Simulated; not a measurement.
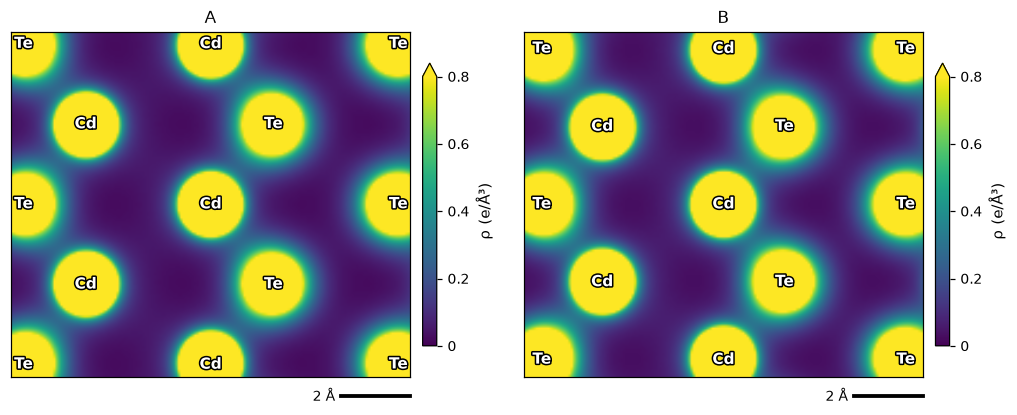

CdTe. The valence electron density of two cells that differ in size, on the (11̄0) plane of each (indices in the axes of the calculation cell), at one length scale and on one colour scale; one has 30.5 and the other 33.4 Å³ an atom.

Theory: DFT, PBEsol, PAW with the program's default frozen-core files, scalar-relativistic.

Core electrons are frozen (PAW), and the valence fields are smoothed inside the atomic spheres.

The larger cell:

```
Cd Te
1.0
     4.62467    0.00000    0.00000
    -2.31233    4.00508    0.00000
     0.00000    0.00000   10.81498
Cd Te
3 3
Direct
  0.00000 0.49363 0.66667
  0.50637 0.50637 0.00000
  0.49363 0.00000 0.33333
  0.00000 0.49712 0.16667
  0.50288 0.50288 0.50000
  0.49712 0.00000 0.83333
```

The smaller cell: a = 4.486 Å, b = 4.486 Å, c = 10.500 Å, α = 90.00°, β = 90.00°, γ = 120.00°.

Which is the denser cell? Describe the effect of the change.

Answer. Panel B is the smaller cell, by 9 % in volume. From the larger cell to the smaller, Cd–Te goes from 2.93 to 2.84 Å, and the density at its midpoint from 0.29 to 0.33 e/Å³; the pressure goes from −3.7 to −0.4 GPa.

Run times: of two timed runs behind this (inputs of 6 atoms), the shorter took 28 s of wall time and the longer 38 s, on 2 threads of Arm Neoverse V2. Launch command: `dft run input.yaml --threads 2 --pin off --max-ram 8192MiB --backend cpu --events-out ev --progress --plain --runs-dir out`. The hosts were shared with other jobs. The program was a development build.
